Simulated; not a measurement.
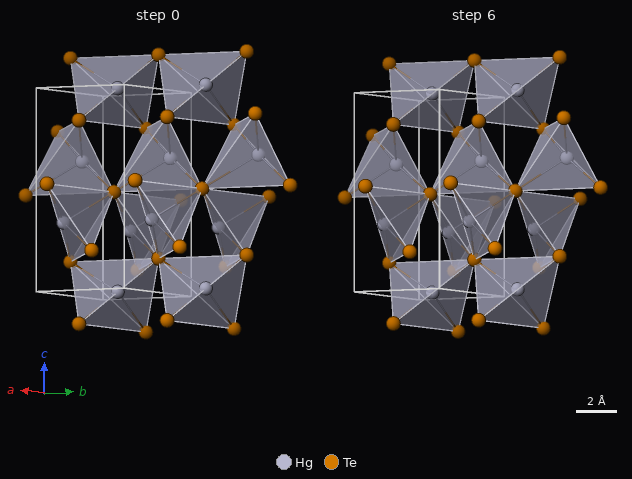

The structure of solid HgTe (built on the database structure type) before (left) and after (right) a relaxation, at one scale.

A polyhedral model of the cell of the calculation, repeated 1 × 2 × 1 with one cell outlined, seen from a free direction.

The calculation used DFT, PBEsol, plane waves, PAW. (plane-wave cutoff 420 eV; k-point mesh 6 × 6 × 2; occupations fermi dirac; smearing width 0.03 eV; no spin polarisation; cell and atoms relaxed; force threshold 0.01 eV/Å; at most 120 steps)

### Summarise the run.

Over 5 accepted moves (6 points after the start) the energy falls by 0.110 eV per cell of the calculation. Largest force component: 0.031 eV/Å at the start, 0.0016 eV/Å at the end. The pressure goes from −1.65 to 0.01 GPa. At 1 point the geometry stayed and the basis and grid were re-selected for the new cell (energy shift of 3.4 meV per cell of the calculation at most each time). The largest moves relative to the cell, 0.18 Å, are those of Hg atoms. Largest moves by element: Hg 0.18 Å, Te 0.12 Å. Cell: a = b 4.663 → 4.509 Å (−3.3 %), c 10.408 → 10.176 Å (−2.2 %). Volume −8.6 %. Near-neighbour distances that change, for instance: Hg–Te 3.343 → 3.109 Å, Hg–Te 2.716 → 2.734 Å. Bond angles that change, for instance: Te–Hg–Te 169.2° → 164.8°. The space group stays P3_221 (No. 154).

Run time: the PBEsol relaxation behind this (6 atoms in its input) took 29 s on 2 threads of AMD EPYC 7B13 (Zen 3), with a peak memory of 0.59 GiB. Launch command: `dft run input.yaml --threads 2 --pin off --max-ram 2211MiB --backend cpu --events-out ev --progress --plain --runs-dir out`. The host was shared, so the time is rough. The program was a development build.
